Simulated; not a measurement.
Given this structure:

```yaml
crystal:
  lattice:
    - [2.79516, 0.00000, 0.00000]
    - [0.00000, 2.79516, 0.00000]
    - [0.00000, 0.00000, 13.61622]
  atoms:
    - { symbol: Ti, position: [0.00000, 0.00000, 0.66738] }
    - { symbol: Ti, position: [0.00000, 0.00000, 0.07415] }
    - { symbol: Ti, position: [0.00000, 0.00000, 0.37077] }
    - { symbol: Al, position: [0.50000, 0.50000, 0.81568] }
    - { symbol: Al, position: [0.50000, 0.50000, 0.22246] }
    - { symbol: Al, position: [0.50000, 0.50000, 0.51907] }
```

**What does this file describe?**

The stoichiometry is TiAl. The atoms follow space group P4mm (No. 99); the Bravais lattice is primitive tetragonal. The cell comprises 3 formula units: 3 Ti, 3 Al. Ti takes three kinds of site: 1a with eight Al and four Ti in a cuboctahedral arrangement (2.83 Å to Al, 2.80 Å to Ti); 1a with four Ti and four Al (2.80 Å to Ti, 2.83 Å to Al); 1a with eight Al and four Ti in a cuboctahedral arrangement (2.83 Å to Al, 2.80 Å to Ti). Al takes three kinds of site: 1b with four Ti and four Al (2.83 Å to Ti, 2.80 Å to Al); 1b with eight Ti and four Al in a cuboctahedral arrangement (2.83 Å to Ti, 2.80 Å to Al); 1b with eight Ti and four Al in a cuboctahedral arrangement (2.83 Å to Ti, 2.80 Å to Al). The contacts within bonding distance build TiAl layers parallel to (001).

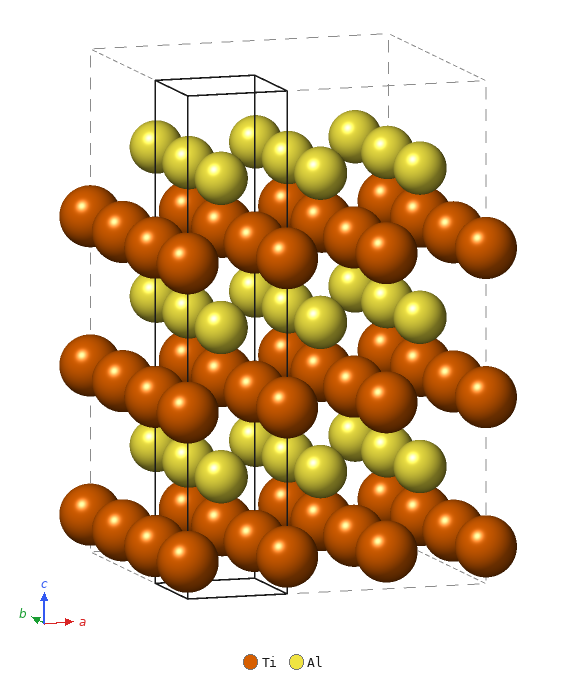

A spheres-only picture of a crystal structure, seen slightly off an axis. The picture spans 3×3×1 cells, one conventional unit cell being drawn with solid lines. Colours: titanium orange, aluminium yellow.

Provenance: a structure as deposited in the Crystallography Open Database. The crystal was then opened or pressed together across a cut. It was the input of a calculation with the program.

At this level of theory the run's own cell isn't at rest (stretched, at -4 GPa), so its distances can differ from those at equilibrium, the more so the softer the solid.

Time and hardware: the PBEsol single point behind this (6 atoms in its input) took 12 s (wall time) on 2 threads of Intel Xeon 6975P-C (Granite Rapids), with a peak memory of 0.72 GiB. The command was `dft run input.yaml --threads 2 --pin off --max-ram 5120MiB --backend cpu --events-out ev --progress --plain --runs-dir out`. The host was shared with other jobs. The program was a development build.
